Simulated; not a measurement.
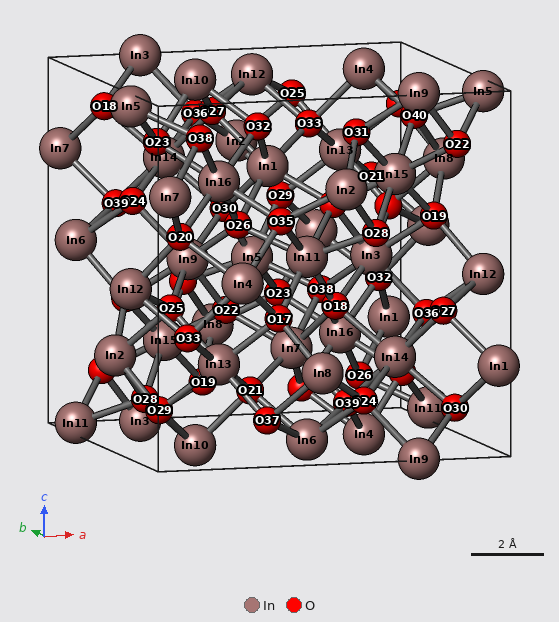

Figure 1. The input geometry of run 1 (ball-and-stick view of the cell 2 times as large as that of the calculation, set on its symmetry axes, seen slightly off an axis; atoms are numbered from 1 in the order of the input). Near neighbours in the crystal (not all of them lie inside the picture): In has 6 O at 2.16 to 2.25 Å; O has 4 In at 2.16 to 2.25 Å.

**What a change does: band-structure calculation on In₂O₃**

System: In₂O₃ (Ia-3, 40 atoms in the cell).
Method of run 1: DFT PBE, scalar-relativistic, plane waves, PAW, PAW set soft_1, no spin polarisation.

The structure derives from an entry of the Crystallography Open Database. Text and figures count atoms from 1; the logs count them from 0 in places.

**Input, run 1**
```yaml
crystal:
  lattice:
    - [-5.1444601638, 5.1444601638, 5.1444601638]
    - [5.1444601638, -5.1444601638, 5.1444601638]
    - [5.1444601638, 5.1444601638, -5.1444601638]
  atoms:
    - { symbol: In, position: [0.25, 0.2161730453, 0.9661730453] }
    - { symbol: In, position: [0.75, 0.2838269547, 0.5338269547] }
    - { symbol: In, position: [0.9661730453, 0.25, 0.2161730453] }
    - { symbol: In, position: [0.5338269547, 0.75, 0.2838269547] }
    - { symbol: In, position: [0.2161730453, 0.9661730453, 0.25] }
    - { symbol: In, position: [0.2838269547, 0.5338269547, 0.75] }
    - { symbol: In, position: [0.75, 0.7838269547, 0.0338269547] }
    - { symbol: In, position: [0.25, 0.7161730453, 0.4661730453] }
    - { symbol: In, position: [0.0338269547, 0.75, 0.7838269547] }
    - { symbol: In, position: [0.4661730453, 0.25, 0.7161730453] }
    - { symbol: In, position: [0.7838269547, 0.0338269547, 0.75] }
    - { symbol: In, position: [0.7161730453, 0.4661730453, 0.25] }
    - { symbol: In, position: [0.5, 0.5, 0.5] }
    - { symbol: In, position: [0.5, 0.0, 0.0] }
    - { symbol: In, position: [0.0, 0.5, 0.0] }
    - { symbol: In, position: [0.0, 0.0, 0.5] }
    - { symbol: O, position: [0.5368797685, 0.7721189179, 0.5441936117] }
    - { symbol: O, position: [0.7279253062, 0.9926861568, 0.9558063883] }
    - { symbol: O, position: [0.9631202315, 0.5073138432, 0.2352391494] }
    - { symbol: O, position: [0.7720746938, 0.7278810821, 0.2647608506] }
    - { symbol: O, position: [0.5441936117, 0.5368797685, 0.7721189179] }
    - { symbol: O, position: [0.9558063883, 0.7279253062, 0.9926861568] }
    - { symbol: O, position: [0.2352391494, 0.9631202315, 0.5073138432] }
    - { symbol: O, position: [0.2647608506, 0.7720746938, 0.7278810821] }
    - { symbol: O, position: [0.7721189179, 0.5441936117, 0.5368797685] }
    - { symbol: O, position: [0.9926861568, 0.9558063883, 0.7279253062] }
    - { symbol: O, position: [0.5073138432, 0.2352391494, 0.9631202315] }
    - { symbol: O, position: [0.7278810821, 0.2647608506, 0.7720746938] }
    - { symbol: O, position: [0.4631202315, 0.2278810821, 0.4558063883] }
    - { symbol: O, position: [0.2720746938, 0.0073138432, 0.0441936117] }
    - { symbol: O, position: [0.0368797685, 0.4926861568, 0.7647608506] }
    - { symbol: O, position: [0.2279253062, 0.2721189179, 0.7352391494] }
    - { symbol: O, position: [0.4558063883, 0.4631202315, 0.2278810821] }
    - { symbol: O, position: [0.0441936117, 0.2720746938, 0.0073138432] }
    - { symbol: O, position: [0.7647608506, 0.0368797685, 0.4926861568] }
    - { symbol: O, position: [0.7352391494, 0.2279253062, 0.2721189179] }
    - { symbol: O, position: [0.2278810821, 0.4558063883, 0.4631202315] }
    - { symbol: O, position: [0.0073138432, 0.0441936117, 0.2720746938] }
    - { symbol: O, position: [0.4926861568, 0.7647608506, 0.0368797685] }
    - { symbol: O, position: [0.2721189179, 0.7352391494, 0.2279253062] }
basis:
  ecutwfc: 420
kpoints:
  mp_grid: { grid: [4, 4, 4] }
  band_path:
    path:
      - [[0.0, 0.0, 0.0], [0.5, -0.5, 0.5], [0.0, 0.0, 0.5], [0.0, 0.0, 0.0], [0.25, 0.25, 0.25], [0.5, -0.5, 0.5]]
      - [[0.25, 0.25, 0.25], [0.0, 0.0, 0.5]]
    npoints: 10
hamiltonian:
  xc: pbe
  pseudopotentials: { paw: { folder: soft_1 } }
scf:
  occupations: { method: gaussian, width: 0.02 }
  n_extra_bands: 100
output:
  forces: true
  stress: true
  eigenvalues: true
  populations: true
  dos: { projected: true, de: 0.02, nscf_kmesh: { grid: [6, 6, 6] } }
  bader: false
  write_density: true
  write_potential: true
  elf: true
  volumetric_format: npy
```

Command:
```bash
dft run input.yaml --threads 8 --pin off --max-ram 22528MiB --backend cpu --events-out ev --progress --plain --runs-dir out
```

Hardware: 8 threads of Intel Xeon Gold (Sapphire Rapids), 64 GiB of memory available, shared host.

**Output, shortened to warnings, some set-up lines, iterations and results (run 1)**
```
Basis set: ecut = 420 eV, 10641 PW (Γ), exchange–correlation on 120×120×120 points (8 copies of the dense FFT grid, shifted against one another)
Symmetry: 24 space group operations
k-points: 8 of 64
Initial density: superposition of atomic densities (chi_scale 0.1, normalization cell, long waves kept (reshape's long-wave potential 0.01 eV rms))
[...]
SCF iter   1: F=—  HF=-103192.679599 eV  |F-HF|=—  |Δ(HF+E_count)|=         —  Δρ=6.28e-2  dr2=1.64e1  ethr=3.10e-3  ⟨swp⟩=5.9  Hψ=9207  notcnv=0  defer=285
SCF iter   2: F=—  HF=-103189.289131 eV  |F-HF|=—  |Δ(HF+E_count)|=    3.39e0  Δρ=3.07e-2  dr2=4.77e0  ethr=3.10e-3  ⟨swp⟩=2.9  Hψ=3237  notcnv=0  defer=761
SCF iter   3: F=—  HF=-103188.204815 eV  |F-HF|=—  |Δ(HF+E_count)|=    1.08e0  Δρ=5.16e-3  dr2=1.89e-1  ethr=1.36e-3  ⟨swp⟩=2.2  Hψ=2266  notcnv=0  defer=761
SCF iter   4: F=—  HF=-103188.228228 eV  |F-HF|=—  |Δ(HF+E_count)|=   2.34e-2  Δρ=1.37e-3  dr2=1.38e-2  ethr=5.38e-5  ⟨swp⟩=2.9  Hψ=2857  notcnv=0  defer=761
SCF iter   5: F=—  HF=-103188.243438 eV  |F-HF|=—  |Δ(HF+E_count)|=   1.52e-2  Δρ=2.13e-4  dr2=2.82e-4  ethr=3.91e-6  ⟨swp⟩=2.0  Hψ=2891  notcnv=0  defer=761
SCF iter   6: F=—  HF=-103188.244220 eV  |F-HF|=—  |Δ(HF+E_count)|=   7.82e-4  Δρ=3.85e-5  dr2=8.52e-6  ethr=8.02e-8  ⟨swp⟩=2.0  Hψ=2855  notcnv=0  defer=761
SCF iter   7: F=—  HF=-103188.243322 eV  |F-HF|=—  |Δ(HF+E_count)|=   8.98e-4  Δρ=1.09e-5  dr2=5.28e-7  ethr=2.42e-9  ⟨swp⟩=2.0  Hψ=3613  notcnv=0  defer=761
SCF iter   8: F=-103188.243322 eV  HF=-103188.243322 eV  |F-HF|=7.69e-8  |Δ(HF+E_count)|=   2.55e-7  Δρ=2.63e-6  dr2=5.15e-8  ethr=2.84e-11  ⟨swp⟩=16.6  Hψ=18533  notcnv=0
SCF 1 converged in 8 iterations: F = -103188.243322 eV  dr2 = 5.15e-8
NSCF: frozen V_eff on 62 k-points
NSCF: frozen V_eff on 18 k-points
SCF converged after 8 iterations
Free energy (F): -103188.243322 eV
Harris-Foulkes:  -103188.243322 eV  (|F-HF|=7.69e-8)
Internal energy: -103188.243322 eV  (E = F + TS)
E sigma→0 (E₀):  -103188.243322 eV
Fermi energy:    8.574466 eV
--- Per-component energies (eV) ---
  E_band       = -174.006842
  E_kinetic    = 7554.022421
  E_local      = -23933.975577  (includes V_loc(G=0)·N_el)
  E_nonlocal   = 6529.224536
  E_hartree    = 9415.665836
  E_xc         = -3970.264273
  E_vxc        = -3584.098822  (∫ρ·V_xc dr)
  E_paw        = -71325.636729  (= ΣΔE_a)
  E_vpaw       = -5570.535450  (= ΣTr[D̂ρ^β])
  E_aug_tail   = 0.019857  (compensation charges beyond the density's cutoff)
  E_ewald      = -27457.299392
  E_smearing   = -0.000000  (= −TS)
  E_closure    = 0.000000  (closes the sum)
  Σ components = -103188.243322   (vs F -103188.243322, Δ=0.00e0)
--- Forces (eV/Å), atoms counted from 1 ---
  atom   1  In    -0.00239467     0.00000000    -0.00000000
  atom   2  In     0.00239467     0.00000000    -0.00000000
  atom   3  In     0.00000000    -0.00239467     0.00000000
  atom   4  In    -0.00000000     0.00239467    -0.00000000
  atom   5  In    -0.00000000    -0.00000000    -0.00239467
  atom   6  In    -0.00000000     0.00000000     0.00239467
  atom   7  In     0.00239467     0.00000000     0.00000000
  atom   8  In    -0.00239467     0.00000000     0.00000000
  atom   9  In    -0.00000000     0.00239467     0.00000000
  atom  10  In     0.00000000    -0.00239467    -0.00000000
  atom  11  In     0.00000000    -0.00000000     0.00239467
  atom  12  In    -0.00000000    -0.00000000    -0.00239467
  atom  13  In     0.00000000    -0.00000000     0.00000000
  atom  14  In     0.00000000    -0.00000000    -0.00000000
  atom  15  In     0.00000000    -0.00000000    -0.00000000
  atom  16  In     0.00000000    -0.00000000     0.00000000
  atom  17  O     -0.00084314     0.00244496     0.00157307
  atom  18  O      0.00084314    -0.00244496     0.00157307
  atom  19  O     -0.00084314    -0.00244496    -0.00157307
  atom  20  O      0.00084314     0.00244496    -0.00157307
  atom  21  O      0.00157307    -0.00084314     0.00244496
  atom  22  O      0.00157307     0.00084314    -0.00244496
  atom  23  O     -0.00157307    -0.00084314    -0.00244496
  atom  24  O     -0.00157307     0.00084314     0.00244496
  atom  25  O      0.00244496     0.00157307    -0.00084314
  atom  26  O     -0.00244496     0.00157307     0.00084314
  atom  27  O     -0.00244496    -0.00157307    -0.00084314
  atom  28  O      0.00244496    -0.00157307     0.00084314
  atom  29  O      0.00084314    -0.00244496    -0.00157307
[...]
```

The input of run 2 differs as follows (lines with − go, lines with + come):
```diff
-  ecutwfc: 420
+  ecutwfc: 500
-  xc: pbe
+  xc: r2scan
-  write_density: true
-  write_potential: true
-  elf: true
-  volumetric_format: npy
```

What does this change do to the results?

The total energies belong to different methods, so their difference says nothing on which is more stable or more accurate. The gap on the mesh goes from 0.94 to 1.44 eV. The pressure goes from −0.02 to −6.00 GPa. The largest force goes from 0.003 to 0.058 eV/Å. The functional changes from PBE to r2SCAN. The number of SCF iterations is the same. The plane waves at Γ go from 10641 to 13811.

**Output, shortened to warnings, some set-up lines, iterations and results (run 2)**
```
Basis set: ecut = 500 eV, 13811 PW (Γ), exchange–correlation on 288×288×288 points (64 copies of the dense FFT grid, shifted against one another)
Symmetry: 24 space group operations
k-points: 8 of 64
Initial density: superposition of atomic densities (chi_scale 0.1, normalization cell, long waves kept (reshape's long-wave potential 0.01 eV rms))
[...]
SCF iter   1: F=—  HF=-103450.442820 eV  |F-HF|=—  |Δ(HF+E_count)|=         —  Δρ=7.01e-2  dr2=2.04e1  dr2_τ=1.68e0  ethr=3.10e-3  ⟨swp⟩=5.8  Hψ=9332  notcnv=0  defer=325
SCF iter   2: F=—  HF=-103447.499946 eV  |F-HF|=—  |Δ(HF+E_count)|=    2.94e0  Δρ=3.56e-2  dr2=4.66e0  dr2_τ=2.52e-1  ethr=3.10e-3  ⟨swp⟩=3.0  Hψ=3991  notcnv=0  defer=761
SCF iter   3: F=—  HF=-103447.283769 eV  |F-HF|=—  |Δ(HF+E_count)|=   2.16e-1  Δρ=8.20e-3  dr2=4.80e-1  dr2_τ=4.31e-2  ethr=1.32e-3  ⟨swp⟩=3.0  Hψ=2702  notcnv=0  defer=761
SCF iter   4: F=—  HF=-103447.219362 eV  |F-HF|=—  |Δ(HF+E_count)|=   6.44e-2  Δρ=3.57e-3  dr2=4.65e-2  dr2_τ=6.55e-3  ethr=1.36e-4  ⟨swp⟩=2.0  Hψ=2888  notcnv=0  defer=761
SCF iter   5: F=—  HF=-103447.221575 eV  |F-HF|=—  |Δ(HF+E_count)|=   2.21e-3  Δρ=8.73e-4  dr2=3.91e-3  dr2_τ=1.49e-4  ethr=1.32e-5  ⟨swp⟩=2.0  Hψ=2062  notcnv=0  defer=761
SCF iter   6: F=—  HF=-103447.222917 eV  |F-HF|=—  |Δ(HF+E_count)|=   1.34e-3  Δρ=1.26e-4  dr2=8.56e-5  dr2_τ=6.22e-6  ethr=1.11e-6  ⟨swp⟩=2.9  Hψ=2890  notcnv=0  defer=761
SCF iter   7: F=—  HF=-103447.223391 eV  |F-HF|=—  |Δ(HF+E_count)|=   4.75e-4  Δρ=2.30e-5  dr2=2.78e-6  dr2_τ=1.36e-7  ethr=2.43e-8  ⟨swp⟩=2.1  Hψ=2888  notcnv=0  defer=761
SCF iter   8: F=-103447.223392 eV  HF=-103447.223392 eV  |F-HF|=1.98e-9  |Δ(HF+E_count)|=   6.36e-7  Δρ=2.65e-6  dr2=3.69e-8  dr2_τ=1.78e-9  ethr=2.84e-11  ⟨swp⟩=12.1  …
SCF 1 converged in 8 iterations: F = -103447.223392 eV  dr2 = 3.69e-8
NSCF: frozen V_eff on 62 k-points
NSCF: frozen V_eff on 18 k-points
SCF converged after 8 iterations
Free energy (F): -103447.223392 eV
Harris-Foulkes:  -103447.223392 eV  (|F-HF|=1.98e-9)
Internal energy: -103447.223392 eV  (E = F + TS)
E sigma→0 (E₀):  -103447.223392 eV
Fermi energy:    8.452863 eV
--- Per-component energies (eV) ---
  E_band       = -408.733176
  E_kinetic    = 7572.548168
  E_local      = -23988.723772  (includes V_loc(G=0)·N_el)
  E_nonlocal   = 6524.749628
  E_hartree    = 9461.368768
  E_xc         = -3771.984316
  E_vxc        = -3912.120110  (∫ρ·V_xc dr)
  E_paw        = -71802.571537  (= ΣΔE_a)
  E_vpaw       = -5781.297655  (= ΣTr[D̂ρ^β])
  E_aug_tail   = 0.006856  (compensation charges beyond the density's cutoff)
  E_vtau       = 253.355434  (kinetic-family band-sum trace: ∫τ·v_τ [+ j·A + Jᵃ·Aᵃ] dr)
  E_ewald      = -27457.299392
  E_core_change = 14.682206  (= ΣΔE_core)
  E_smearing   = -0.000000  (= −TS)
  E_closure    = 0.000000  (closes the sum)
  Σ components = -103447.223392   (vs F -103447.223392, Δ=0.00e0)
--- Forces (eV/Å), atoms counted from 1 ---
  atom   1  In    -0.02098040     0.00000000    -0.00000000
  atom   2  In     0.02098040    -0.00000000    -0.00000000
  atom   3  In     0.00000000    -0.02098040    -0.00000000
  atom   4  In    -0.00000000     0.02098040    -0.00000000
  atom   5  In     0.00000000    -0.00000000    -0.02098040
  atom   6  In     0.00000000     0.00000000     0.02098040
  atom   7  In     0.02098040     0.00000000     0.00000000
  atom   8  In    -0.02098040    -0.00000000     0.00000000
  atom   9  In    -0.00000000     0.02098040     0.00000000
  atom  10  In     0.00000000    -0.02098040     0.00000000
  atom  11  In    -0.00000000    -0.00000000     0.02098040
  atom  12  In     0.00000000     0.00000000    -0.02098040
  atom  13  In     0.00000000    -0.00000000     0.00000000
  atom  14  In     0.00000000    -0.00000000    -0.00000000
  atom  15  In     0.00000000    -0.00000000    -0.00000000
  atom  16  In     0.00000000    -0.00000000     0.00000000
  atom  17  O     -0.04713971    -0.02580795     0.02063952
  atom  18  O      0.04713971     0.02580795     0.02063952
  atom  19  O     -0.04713971     0.02580795    -0.02063952
  atom  20  O      0.04713971    -0.02580795    -0.02063952
  atom  21  O      0.02063952    -0.04713971    -0.02580795
  atom  22  O      0.02063952     0.04713971     0.02580795
  atom  23  O     -0.02063952    -0.04713971     0.02580795
  atom  24  O     -0.02063952     0.04713971    -0.02580795
  atom  25  O     -0.02580795     0.02063952    -0.04713971
  atom  26  O      0.02580795     0.02063952     0.04713971
  atom  27  O      0.02580795    -0.02063952    -0.04713971
[...]
```

**The two runs side by side**

| quantity | run 1 | run 2 |
| --- | --- | --- |
| outcome | converged | converged |
| free energy per atom (eV) | −2579.7061 | −2586.1806 |
| gap on the mesh (eV) | 0.94 | 1.44 |
| pressure (GPa) | −0.02 | −6.00 |
| largest force (eV/Å) | 0.003 | 0.058 |
| SCF iterations | 8 | 8 |
| irreducible k-points | 8 | 8 |
| plane waves at Γ | 10641 | 13811 |
| wall time (shared host) | 57 s | 77 s |

For run 2: The cell is under a tension of 6.0 GPa at this level, so it is not at its volume of zero pressure.
